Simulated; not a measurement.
Given this structure:

```
Hf N
1.0
     3.13481    0.00000    0.00000
     0.00000    3.25461    0.00000
     0.00000    0.00000    4.51800
Hf N
2 2
Direct
  0.00000 0.00000 0.00000
  0.50000 0.50000 0.50000
  0.50000 0.50000 0.00000
  0.00000 0.00000 0.50000
```

### Give a crystallographic description of this input.

It has the composition HfN. The space group is Immm (No. 71); the lattice is body-centred orthorhombic. It has 4 atoms to the cell (2 Hf, 2 N).

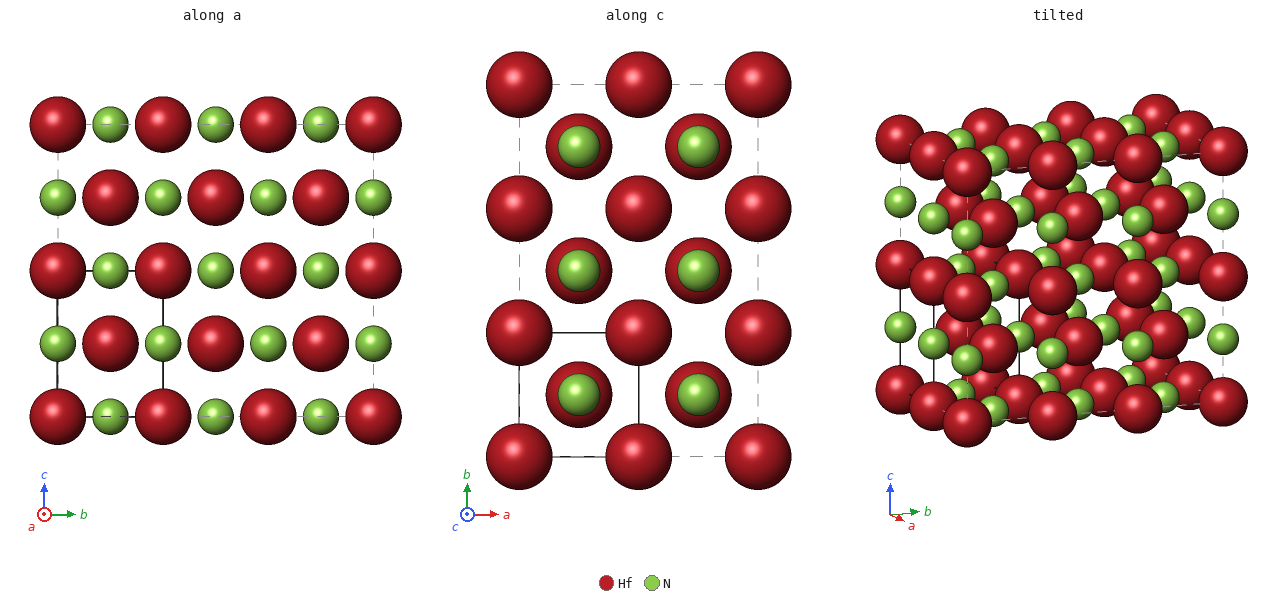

A spheres-only rendering, viewed along the a axis, along the c axis and slightly off an axis. The conventional unit cell (solid box) is repeated to 2×3×2 cells. Colours: hafnium red, nitrogen green.

The cell started as a structure as deposited in the Crystallography Open Database. The cell was then strained or its atoms displaced on purpose. It went into a calculation with the program.

At this level of theory the cell isn't at rest (compressed, at 6 GPa), so its distances can differ from those at equilibrium, the more so the softer the solid.

Cost: the PBE single point behind this (2 atoms in its input) needed 29 s on one thread of Arm Neoverse V1, with a peak memory of 0.57 GiB. Command: `dft run input.yaml --threads 1 --pin off --max-ram 2560MiB --backend cpu --events-out ev --progress --plain --runs-dir out`. The host was shared with other jobs. The program was a development build.
